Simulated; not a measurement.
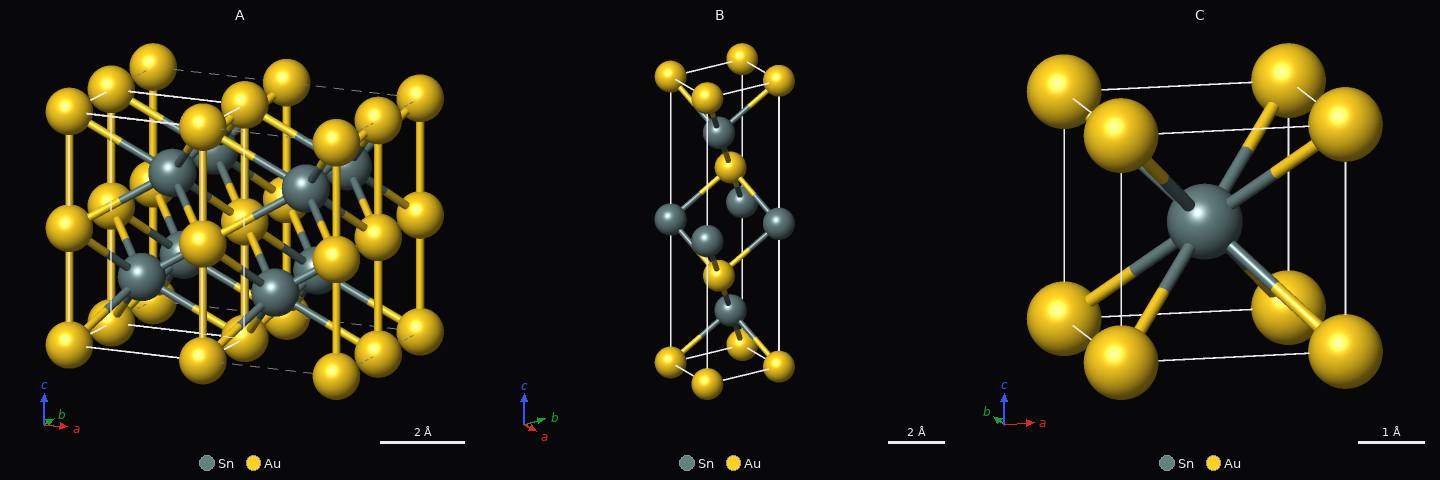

Three structures of SnAu, each relaxed to rest (conventional cells in solid outline, small ones repeated, each panel with its own scale). Method: DFT PBE, scalar-relativistic, plane waves, PAW, without spin polarisation.

Question: Give the type and space group of each panel.

Answer: A: nickel arsenide (NiAs) type, P6_3/mmc; B: 6 atoms a cell on a rhombohedral (trigonal R) lattice, R-3m; C: caesium chloride (CsCl, B2) type, Pm-3m.

Question: Which of these is lowest in energy, and how far above it do the others lie?

Answer: A, then B (+45 meV/atom) and C (+138 meV/atom), energies at zero smearing.

Question: Collect the results in a table.

Answer:
| panel | structure | E − E(lowest) (meV/atom) | volume (Å³/atom) | gap (eV) |
| --- | --- | --- | --- | --- |
| A | P6_3/mmc | 0 | 23.9 | metal |
| B | R-3m | 45 | 23.8 | metal |
| C | Pm-3m | 138 | 22.4 | metal |

Some of these may be structure types tried for this composition rather than known phases, and the most stable form need not be among them. Gaps are taken on the k-mesh, the band path or extra points of each run.

Time and hardware: 3 timed runs behind this (PBE cell relaxation; inputs of 2 to 4 atoms) took 8 to 48 s of wall time each, on one thread of Intel Xeon 6975P-C (Granite Rapids), where recorded. Some hosts were shared with other jobs. The program was a development build.
